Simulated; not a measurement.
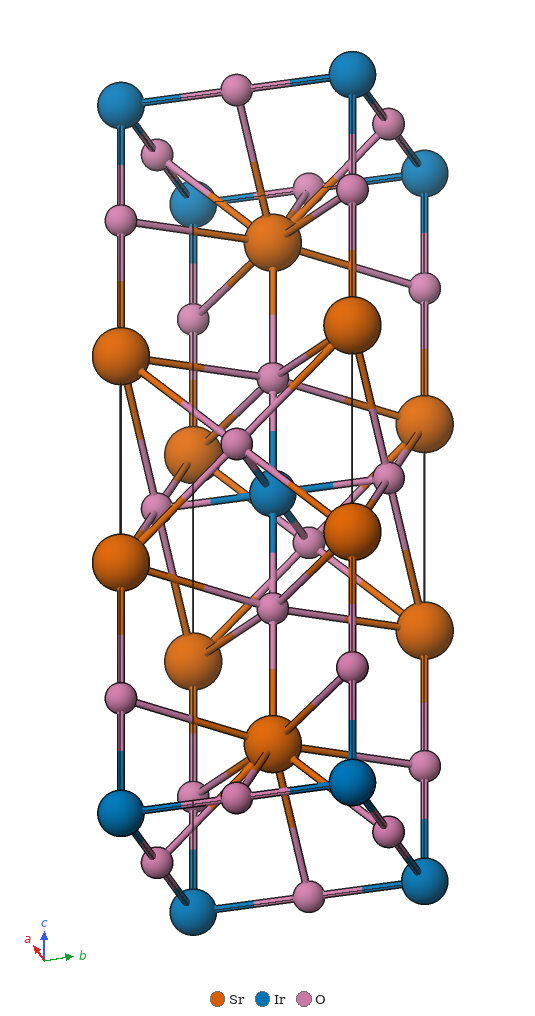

A ball-and-stick rendering, viewed from a general direction. The conventional unit cell is outlined; an atom on or near a face, edge or corner is repeated at each equivalent position.

The stoichiometry is Sr$_{2}$IrO$_{4}$. The space group is I4/mmm (No. 139); the lattice is body-centred tetragonal. Its structure type: K₂NiF₄ type. There are 14 atoms in the cell: 4 Sr, 2 Ir, 8 O. About every Sr there are nine O. Ir is linked to six O in an octahedral arrangement. O takes two kinds of site: 4c with four Sr and two Ir in a distorted octahedral arrangement; 4e with five Sr and one Ir in a distorted octahedral arrangement. With all bonds counted the structure is a three-dimensional framework. Leaving out the bonds to Sr, what remains is IrO4 layers parallel to (001).

Its origin is a structure listed in the Materials Project. Earlier steps of the study may have refined or changed the cell and positions. It was run through an electronic-structure code as a DFT input.

Cost: the PBE single point behind this (7 atoms in its input) took 85 s of wall time on 2 threads of Intel Xeon at 2.8 GHz (Skylake/Cascade Lake), with a peak memory of 1 GiB. The host was shared with other jobs. The program was a development build.
